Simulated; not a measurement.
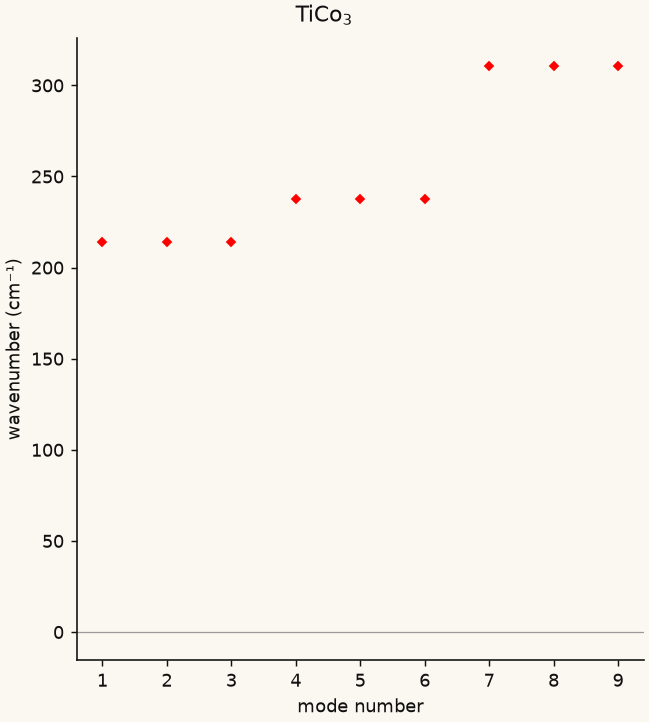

Calculation: harmonic phonon frequencies at the zone centre with atoms at rest in the given cell, without the long-range term of polar modes, the three translations left out, imaginary frequencies are negative; plane waves with PAW datasets, Γ-centred k mesh. Level: LDA, no spin polarisation.

- wave cutoff: 420 eV
- k mesh: 12×12×12
- occupations: Fermi–Dirac
- smearing width: 0.15 eV
- pressure: 5 GPa
- phonon method: linear response

Starting cell:
```xyz
4
Lattice="3.4725 0.0000 0.0000 0.0000 3.4725 0.0000 0.0000 0.0000 3.4725" Properties=species:S:1:pos:R:3 pbc="T T T"
Ti    0.0000    0.0000    0.0000
Co    0.0000    1.7363    1.7363
Co    1.7363    0.0000    1.7363
Co    1.7363    1.7363    0.0000
```

Figure. Zone-centre optical phonon frequencies (the three acoustic modes are left out) for TiCo₃, space group Pm-3m (No. 221).

No frequency is imaginary, so the structure is stable to these displacements (zone-boundary modes weren't tested here). The highest mode lies at 310.4 cm⁻¹. The optical modes lie at 213.9 (×3), 237.6 (×3), 310.4 (×3) cm⁻¹.

Note: metal sensitive to the k mesh; no spin polarisation, a magnetic state may lie lower.

Input of the run:
```
crystal:
  lattice:
    - [3.4725423509, 0.0, 0.0]
    - [0.0, 3.4725423509, 0.0]
    - [0.0, 0.0, 3.4725423509]
  atoms:
    - { symbol: Ti, position: [0.0, 0.0, 0.0] }
    - { symbol: Co, position: [0.0, 0.5, 0.5] }
    - { symbol: Co, position: [0.5, 0.0, 0.5] }
    - { symbol: Co, position: [0.5, 0.5, 0.0] }
basis:
  ecutwfc: 420
kpoints:
  mp_grid: { grid: [12, 12, 12] }
hamiltonian:
  xc: lda
scf:
  occupations: { method: fermi_dirac, width: 0.15 }
output:
  eigenvalues: true
phonons:
  method: dfpt
  eigenvectors: true
```

Launched with:
```bash
dft run input.yaml --threads 2 --pin off --max-ram 6144MiB --backend cpu --events-out ev --progress --plain --runs-dir out
```

Cost: the LDA phonon run behind this took 2.4 min of wall time on 2 threads of Arm Neoverse V1, with a peak memory of 2.1 GiB. The host was shared with other jobs. The program was a development build.
